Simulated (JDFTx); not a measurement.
**A series of single points on Tb**

System: Tb (Im-3m, 1 atom in the cell).
Method: Kohn-Sham DFT of a periodic cell, PBE, PseudoDojo-SR-PBE-0.4-3plus, no spin polarisation (JDFTx 1.7.0 (patched build)).

The 7 runs differ only in the geometry, by an even scaling of the cell at fixed fractional positions. The structure derives from an entry of the Crystallography Open Database.

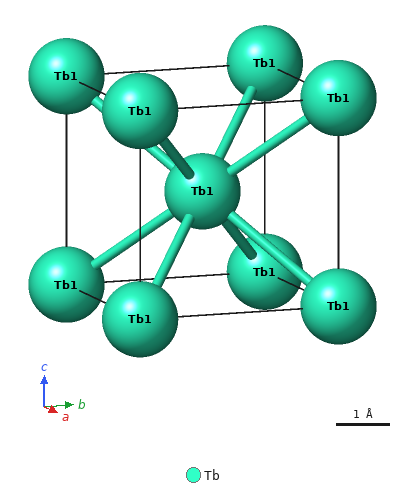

Figure 1. The structure of run 4 (ball-and-stick view of the cell 2 times as large as that of the calculation, set on its symmetry axes, seen slightly off an axis; atoms are numbered from 1 in the order of the input).

**Input of run 4**
```
lattice \
   -3.7983495105     3.7983495105     3.7983495105 \
    3.7983495105    -3.7983495105     3.7983495105 \
    3.7983495105     3.7983495105    -3.7983495105
coords-type Lattice
ion Tb     0.0000000000     0.0000000000     0.0000000000 1

ion-species pseudo/Tb.upf
elec-cutoff 25
elec-ex-corr gga-PBE
kpoint-folding 9 9 9
elec-smearing Fermi 0.0018374661
elec-n-bands 11
electronic-SCF nIterations 100 energyDiffThreshold 1e-09
electronic-minimize nIterations 30 energyDiffThreshold 1e-7
forces-output-coords Cartesian

dump-name run.$VAR
dump End Ecomponents EigStats BandEigs Kpoints Forces Stress ElecDensity Dtot KEdensity
```

Command:
```bash
jdftx -c 1 -i Tb.in -o Tb.out
```

Run 6 differs from it as follows:
```diff
-   -3.7983495105     3.7983495105     3.7983495105 \
-    3.7983495105    -3.7983495105     3.7983495105 \
-    3.7983495105     3.7983495105    -3.7983495105
+   -3.8483335256     3.8483335256     3.8483335256 \
+    3.8483335256    -3.8483335256     3.8483335256 \
+    3.8483335256     3.8483335256    -3.8483335256
```

**Results, with one run withheld**

```tsv
run	volume per atom (Å³)	free energy per atom, from the lowest run given (meV)	pressure (GPa)
1	30.533	10.64	2.20
2	31.183	3.55	1.27
3	31.833	0.10	0.41
4	32.482	0.00	−0.38
5	33.132	3.00	−1.12
6	33.782	?	?
7	34.431	17.30	−2.40
```

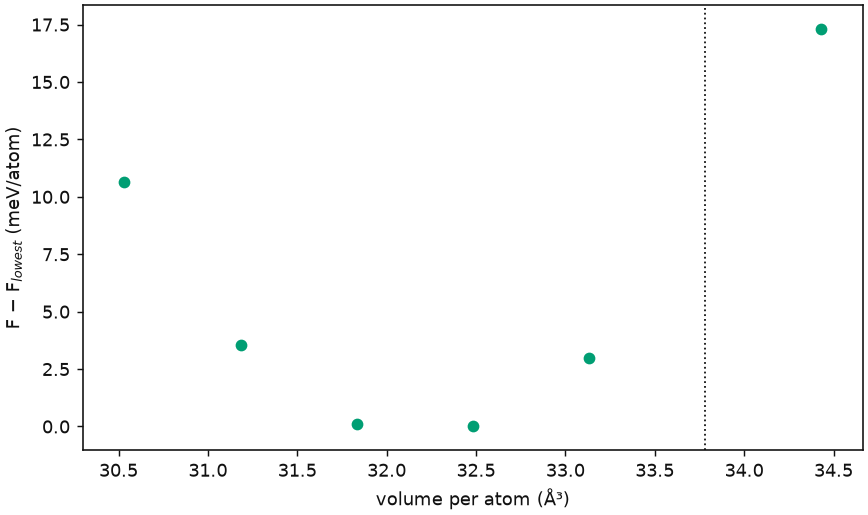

Figure 2. Free energy per atom of the runs given; the dotted line marks run 6.

Fit the runs given and predict run 6.

A cubic polynomial in V^(−2/3) (the Birch–Murnaghan form), fitted to the 6 runs given, misses them by under 0.01 meV per atom. With x = V^(−2/3) − 0.09875 Å⁻², it reads F = −0.34154 − 186.94 x + 9.077e+05 x² − 4.3896e+06 x³ (meV per atom). At run 6 it gives 8.84 meV per atom, and the run itself gives 8.85. The slope of the fit gives a pressure −dF/dV of −1.77 GPa there, and the run prints −1.78 GPa. The fit has its minimum at 32.175 Å³ per atom, where V d²F/dV² gives 39.2 GPa: the bulk modulus at this level, since symmetry fixes the shape and the positions.

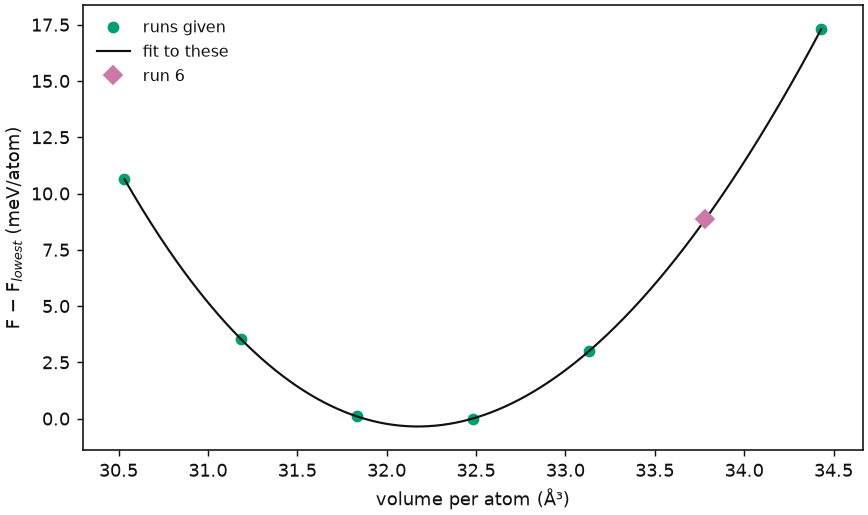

Figure 3. The fit and the withheld run.

**Some lines of the output (run 6)**
```
[...]
unit cell volume = 227.97
     Etot =      -38.0449611792269309
        F =      -38.0457930884573017
	HOMO-LUMO gap: +0.001155
	Optical gap  : +0.006659 at state 16 ( [ +0.111111 +0.222222 +0.222222 ] spin 0 )
```

Notes: Points of doubt noted for this run: f electrons in core.

Time and hardware: 7 timed runs behind this (PBE equation of state) took 11 s of wall time each, on one thread of Arm Neoverse V2. The hosts were shared with other jobs.
